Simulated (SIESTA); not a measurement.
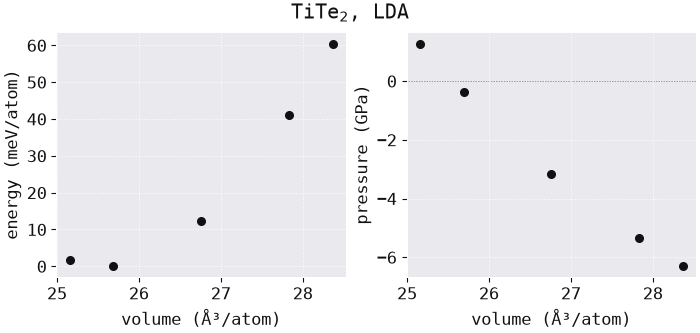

Plotted: energy and pressure against volume for TiTe₂, space group P-3m1 (No. 164).

Cell as given: a = 3.777 Å, b = 3.777 Å, c = 6.498 Å, α = 90.00°, β = 90.00°, γ = 120.00°; 3 atoms.

Method: DFT in numerical atomic orbitals with pseudopotentials, no spin polarisation; energies at scaled volumes of the given cell, shape and fractions fixed, counted from the fit's minimum, third-order Birch-Murnaghan fit (SIESTA 5.4.2). Level: LDA.

k mesh 8×8×4; occupations Fermi–Dirac; smearing width 0.05 eV; potentials PseudoDojo 0.4 standard, converted to PSML, two zetas on semicore shells; program settings basis DZP, mesh cutoff 800 Ry.

The points at volume 26.22 Å³/atom and 27.30 Å³/atom are left out of the plot. What values does the calculation give there?

```tsv
volume (Å³/atom)	energy (meV/atom)	pressure (GPa)
26.22	3.88	-1.84
27.30	24.78	-4.31
```

Note: mulliken charges mean little with such far-reaching orbitals; the atomic fractions, and in a volume scan the shape, are frozen while scaling, which makes layered, chain and framework solids too stiff.

Cost: a run of the LDA equation of state behind this (3 atoms in its input) took 7.6 min of wall time on one thread of Arm Neoverse V2. The host was shared, so the time is rough.
